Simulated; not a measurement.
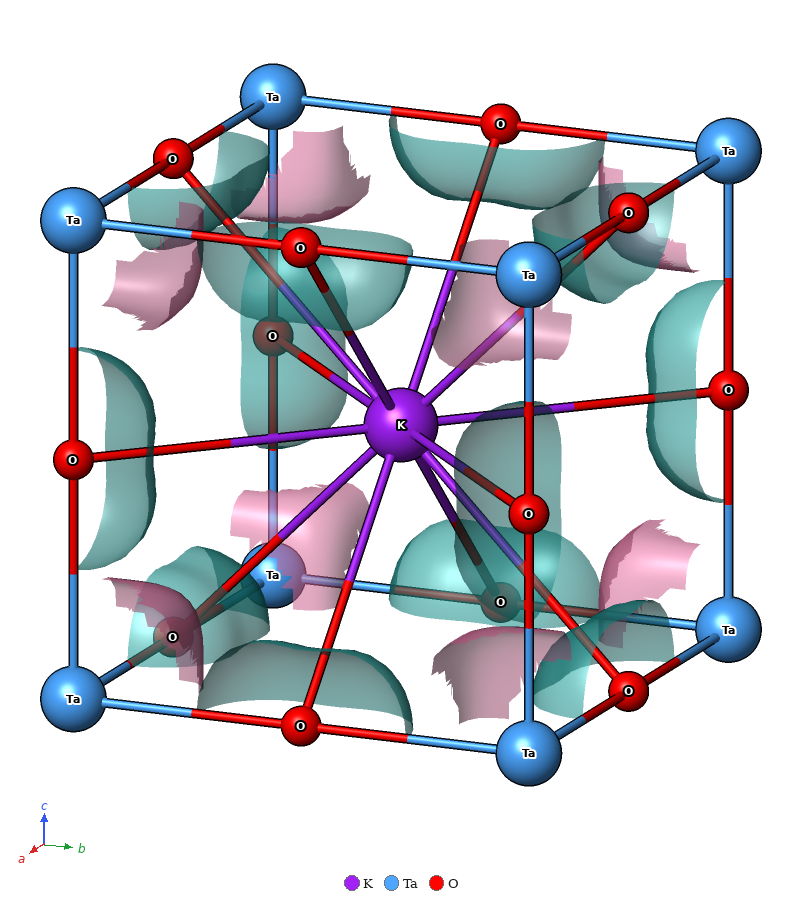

Figure. KTaO$_{3}$. Density of the crystal less the sum of free-atom densities: teal surfaces at +0.1 and pink ones at −0.1 e/Å³, in the conventional cell seen slightly off an axis (the regions close to the nuclei are left out). Cores are masked to 1.0 Å (K), 1.0 Å (Ta) and 0.6 Å (O).

Space group Pm-3m; the calculation finds a residual pressure of about 5 GPa at this fixed cell.

Level of theory: DFT PBE, scalar-relativistic, plane waves, PAW.

In a PAW calculation such maps are meaningful between the atoms, not at the nuclei.

Q: Describe the bonding charge.

A: O–Ta (1.99 Å): Δρ is +0.04 e/Å³ at the midpoint (inside or at the edge of a masked core, so read it with care).
- K–O (2.82 Å): Δρ is −0.012 e/Å³ at the midpoint, so little or no bond charge builds up halfway.
- K–Ta (3.45 Å): Δρ is −0.04 e/Å³ at the midpoint.
- Over the whole cell, outside the masked cores, the largest gain lies at the edge of the masked core of O, and the largest loss lies at the edge of the masked core of Ta.
- The rearranged charge, half the integral of |Δρ|, is about 0.28 e an atom.
- Bader charges: K +0.82, Ta +2.92 and O −1.25 e.

The run behind this (5 atoms in its input) needed 34 s of wall time on 2 threads of Arm Neoverse N1, with a peak memory of 0.33 GiB. The command was `dft run input.yaml --threads 2 --pin off --max-ram 4096MiB --backend cpu --events-out ev --progress --plain --runs-dir out`. The host was shared, so the time is rough. The program was a development build.
